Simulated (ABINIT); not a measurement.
# Optical-spectrum calculation, with input and output: YSi (part 1 of 2)

System: YSi (Cmcm, 4 atoms in the cell).
Method: Kohn-Sham DFT of a periodic cell, PBEsol, PseudoDojo NC SR PBEsol v0.4.1 standard, no spin polarisation (ABINIT 10.8.3).

The structure derives from a Materials Project entry.

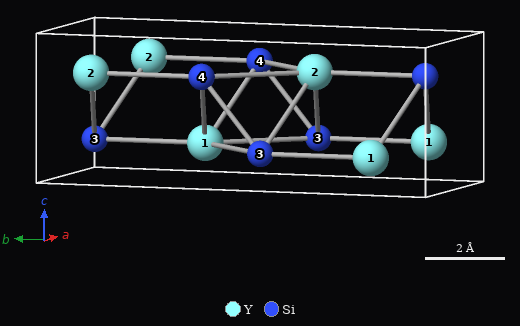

*The structure as given in the input (ball-and-stick view of the cell 2 times as large as that of the calculation, set on its symmetry axes, seen at an oblique angle; atoms are numbered from 1 in the order of the input). An atom can appear more than once, as a periodic image.*

Near neighbours in the periodic cell (some may lie outside the picture): Y has 7 Si at 2.96 to 3.13 Å; Si has 2 Si at 2.49 Å and 7 Y at 2.96 to 3.13 Å.

**Summary**

- outcome: converged
- space group (tolerance 0.01 Å): Cmcm (63)
- electrons treated: 30
- free energy: −2453.4276 eV
- Fermi energy: 8.085 eV
- gap on the k-point mesh: none (metallic)
- pressure: −3.24 GPa
- largest force (length of the vector): 0.037 eV/Å
- hardware: 1 thread of Arm Neoverse V2, 112 GiB of memory available, shared host
- wall time: 14 min
- peak memory: 1.2 GiB

**Notes**

Points of doubt noted for this run: cutoff too low for stress; no intraband term.

**Input file**
```
ndtset 3

pp_dirpath "./"
pseudos "Y.upf, Si.upf"

acell 10.7750845593 10.7750845593 7.2445578929
rprim
     0.3758901491    -0.9266642303     0.0000000000
     0.3758901491     0.9266642303     0.0000000000
     0.0000000000     0.0000000000     1.0000000000
ntypat 2
znucl 39 14
natom 4
typat 1 1 2 2
chkprim 0
chksymtnons 0
tolsym 1.0e-6
xred
   0.8593721800   0.1406278200            1/4
   0.1406278200   0.8593721800            3/4
   0.5755238800   0.4244761200            1/4
   0.4244761200   0.5755238800            3/4

ecut 30.0

ngkpt 8 8 8
nshiftk 1
shiftk 0.0 0.0 0.0
istwfk *1

ixc -116133

occopt 3
tsmear 0.00183747

nstep 80

iomode 3
prteig 0
prtebands 0

nband1 19
tolvrs1 1.0e-12
prtden1 1
prtwf1 0
kptopt1 1

iscf2 -3
getden2 1
nband2 31
nbdbuf2 4
tolwfr2 1.0e-12
nstep2 120
prtden2 0
kptopt2 1

optdriver3 8
wfk_task3 "wfk_optics_fullbz"
getwfk3 2
nband3 27
kptopt3 1
prtevk3 1
inclvkb3 2
```

**File optic.abi**
```
&FILES
 ddkfile_1 = 'runo_DS3_1_EVK.nc',
 ddkfile_2 = 'runo_DS3_2_EVK.nc',
 ddkfile_3 = 'runo_DS3_3_EVK.nc',
 wfkfile = 'runo_DS3_WFK.nc'
/
&PARAMETERS
 broadening = 0.007350,
 domega = 0.002,
 maxomega = 0.8,
 scissor = 0.000000,
 tolerance = 0.002
/
&COMPUTATIONS
 num_lin_comp = 3,
 lin_comp = 11,22,33,
 num_nonlin_comp = 0
/
```

Launched with:
```bash
abinit run.abi > log 2>&1
optic optic.abi > optic.log 2>&1
```

**What the program printed**
```
.Version 10.8.3 of ABINIT
 DATASET    1 : space group Cm c m (# 63); Bravais oC (1-face-center ortho.)
================================================================================
 Values of the parameters that define the memory need for DATASET  1.
     intxc =       0    ionmov =       0      iscf =       7    lmnmax =       6
     lnmax =       6     mgfft =      54  mpssoang =       3    mqgrid =    3001
     natom =       4  nloc_mem =       1    nspden =       1   nspinor =       1
    nsppol =       1      nsym =       8    n1xccc =    2501    ntypat =       2
    occopt =       3   xclevel =       2
       mpw =        4630          nfft =      104976          nkpt =         105
================================================================================
================================================================================

 DATASET    2 : space group Cm c m (# 63); Bravais oC (1-face-center ortho.)
================================================================================
 Values of the parameters that define the memory need for DATASET  2.
     intxc =       0    ionmov =       0      iscf =      -3    lmnmax =       6
     lnmax =       6     mgfft =      54  mpssoang =       3    mqgrid =    3001
     natom =       4  nloc_mem =       1    nspden =       1   nspinor =       1
    nsppol =       1      nsym =       8    n1xccc =    2501    ntypat =       2
    occopt =       3   xclevel =       2
       mpw =        4630          nfft =      104976          nkpt =         105
================================================================================
================================================================================

 DATASET    3 : space group Cm c m (# 63); Bravais oC (1-face-center ortho.)
================================================================================
 Values of the parameters that define the memory need for DATASET  3.
     intxc =       0    ionmov =       0      iscf =       7    lmnmax =       6
     lnmax =       6     mgfft =      54  mpssoang =       3    mqgrid =    3001
     natom =       4  nloc_mem =       1    nspden =       1   nspinor =       1
    nsppol =       1      nsym =       8    n1xccc =    2501    ntypat =       2
    occopt =       3   xclevel =       2
       mpw =        4630          nfft =      104976          nkpt =         105
================================================================================
================================================================================

--------------------------------------------------------------------------------
------------- Echo of variables that govern the present computation ------------
--------------------------------------------------------------------------------
 -outvars: echo values of preprocessed input variables --------
            acell      1.0775084559E+01  1.0775084559E+01  7.2445578929E+00 Bohr
              amu      8.89058500E+01  2.80855000E+01
          chkprim           0
      chksymtnons           0
             ecut      3.00000000E+01 Hartree
           getden1          0
           getden2          1
           getden3          0
           getwfk1          0
           getwfk2          0
           getwfk3          2
             iscf1          7
             iscf2         -3
             iscf3          7
                       outvar_i_n : Printing only first  50 k-points.
              ixc     -116133
           jdtset        1    2    3
                       outvar_i_n : Printing only first  50 k-points.
         kptrlatt        8    0    0      0    8    0      0    0    8
          kptrlen      5.79564631E+01
            natom           4
            nband1         19
            nband2         31
            nband3         27
           nbdbuf1          0
           nbdbuf2          4
           nbdbuf3          0
           ndtset           3
            ngfft          54      54      36
             nkpt         105
            nstep1         80
            nstep2        120
            nstep3         80
             nsym           8
           ntypat           2
                       prtocc : prtvol=0, do not print more k-points.
                       prtocc : prtvol=0, do not print more k-points.
                       prtocc : prtvol=0, do not print more k-points.
           occopt           3
        optdriver1          0
        optdriver2          0
        optdriver3          8
           prtden1          1
           prtden2          0
           prtden3          1
        prtebands           0
           prteig           0
           prtevk1          0
           prtevk2          0
           prtevk3          1
            prtwf1          0
            prtwf2          1
            prtwf3          1
            rprim      3.7589014910E-01 -9.2666423030E-01  0.0000000000E+00
                       3.7589014910E-01  9.2666423030E-01  0.0000000000E+00
                       0.0000000000E+00  0.0000000000E+00  1.0000000000E+00
          spgroup          63
           tolsym      1.00000000E-06
           tolvrs1     1.00000000E-12
           tolvrs2     0.00000000E+00
           tolvrs3     0.00000000E+00
           tolwfr1     0.00000000E+00
           tolwfr2     1.00000000E-12
           tolwfr3     0.00000000E+00
           tsmear      1.83747000E-03 Hartree
            typat      1  1  2  2
         wfk_task1          0
         wfk_task2          0
         wfk_task3          7
                       outvars : Printing only first  50 k-points.
           xangst      2.1432990136E+00 -3.7976826359E+00  9.5841373435E-01
                       2.1432990136E+00  3.7976826359E+00  2.8752412030E+00
                       2.1432990136E+00 -7.9810220054E-01  9.5841373435E-01
                       2.1432990136E+00  7.9810220054E-01  2.8752412030E+00
            xcart      4.0502481416E+00 -7.1765800949E+00  1.8111394732E+00
                       4.0502481416E+00  7.1765800949E+00  5.4334184197E+00
                       4.0502481416E+00 -1.5081945795E+00  1.8111394732E+00
                       4.0502481416E+00  1.5081945795E+00  5.4334184197E+00
             xred      8.5937218000E-01  1.4062782000E-01  2.5000000000E-01
                       1.4062782000E-01  8.5937218000E-01  7.5000000000E-01
                       5.7552388000E-01  4.2447612000E-01  2.5000000000E-01
                       4.2447612000E-01  5.7552388000E-01  7.5000000000E-01
            znucl       39.00000   14.00000

================================================================================

 chkinp: Checking input parameters for consistency, jdtset=   1.

 chkinp: Checking input parameters for consistency, jdtset=   2.

 chkinp: Checking input parameters for consistency, jdtset=   3.

================================================================================
== DATASET  1 ==================================================================

--- !DatasetInfo
iteration_state: {dtset: 1, }
dimensions: {natom: 4, nkpt: 105, mband: 19, nsppol: 1, nspinor: 1, nspden: 1, mpw: 4630, }
cutoff_energies: {ecut:  30.0, pawecutdg:  -1.0, }
electrons: {nelect:   3.00000000E+01, charge:   0.00000000E+00, occopt:   3.00000000E+00, tsmear:   1.83747000E-03, }
meta: {optdriver: 0, ionmov: 0, optcell: 0, iscf: 7, paral_kgb: 0, }
...

 Real(R)+Recip(G) space primitive vectors, cartesian coordinates (Bohr,Bohr^-1):
 R(1)=  4.0502481 -9.9848854  0.0000000  G(1)=  0.1234492 -0.0500757  0.0000000
 R(2)=  4.0502481  9.9848854  0.0000000  G(2)=  0.1234492  0.0500757  0.0000000
 R(3)=  0.0000000  0.0000000  7.2445579  G(3)=  0.0000000  0.0000000  0.1380346
 Unit cell volume ucvol=  5.8595815E+02 bohr^3
 Angles (23,13,12)=  9.00000000E+01  9.00000000E+01  1.35841320E+02 degrees

 getcut: wavevector=  0.0000  0.0000  0.0000  ngfft=  54  54  36
         ecut(hartree)=     30.000   => boxcut(ratio)=   2.01542

--- Pseudopotential description ------------------------------------------------
- pspini: atom type   1  psp file is ./Y.upf
  39.00000  11.00000  180301                  znucl, zion, pspdat
12 -116133 2 -1 1746                          pspcod,pspxc,lmax,lloc,mmax
     nproj     2     2     2

- pspini: atom type   2  psp file is ./Si.upf
  14.00000   4.00000  180301                  znucl, zion, pspdat
12 -116133 2 -1 1510                          pspcod,pspxc,lmax,lloc,mmax
     nproj     2     2     2

   1.58475554E+03                                ecore*ucvol(ha*bohr**3)
--------------------------------------------------------------------------------

================================================================================

--- !BeginCycle
iteration_state: {dtset: 1, }
solver: {iscf: 7, nstep: 80, nline: 4, wfoptalg: 0, }
tolerances: {tolvrs: 1.00E-12, }
...

     iter   Etot(hartree)      deltaE(h)  residm     vres2
 ETOT  1  -90.094276659816    -9.009E+01 5.445E-02 1.757E+02
 ETOT  2  -90.158119096224    -6.384E-02 6.709E-03 3.349E+01
 ETOT  3  -90.161731758259    -3.613E-03 5.156E-03 5.073E-01
 ETOT  4  -90.161798709134    -6.695E-05 3.583E-03 2.464E-02
 ETOT  5  -90.161802231044    -3.522E-06 2.480E-03 2.828E-04
 ETOT  6  -90.161802291762    -6.072E-08 1.269E-03 6.088E-06
 ETOT  7  -90.161802294787    -3.025E-09 1.075E-03 3.331E-07
 ETOT  8  -90.161802295036    -2.492E-10 1.479E-03 1.080E-08
 ETOT  9  -90.161802295060    -2.370E-11 7.899E-04 9.049E-11
 ETOT 10  -90.161802295062    -1.634E-12 9.671E-04 2.877E-11
 ETOT 11  -90.161802295061     6.963E-13 5.204E-04 2.010E-13

 At SCF step   11       vres2   =  2.01E-13 < tolvrs=  1.00E-12 =>converged.

 Cartesian components of stress tensor (hartree/bohr^3)
  sigma(1 1)=  1.19494808E-04  sigma(3 2)=  0.00000000E+00
  sigma(2 2)=  1.04274405E-04  sigma(3 1)=  0.00000000E+00
  sigma(3 3)=  1.06725568E-04  sigma(2 1)=  0.00000000E+00
```
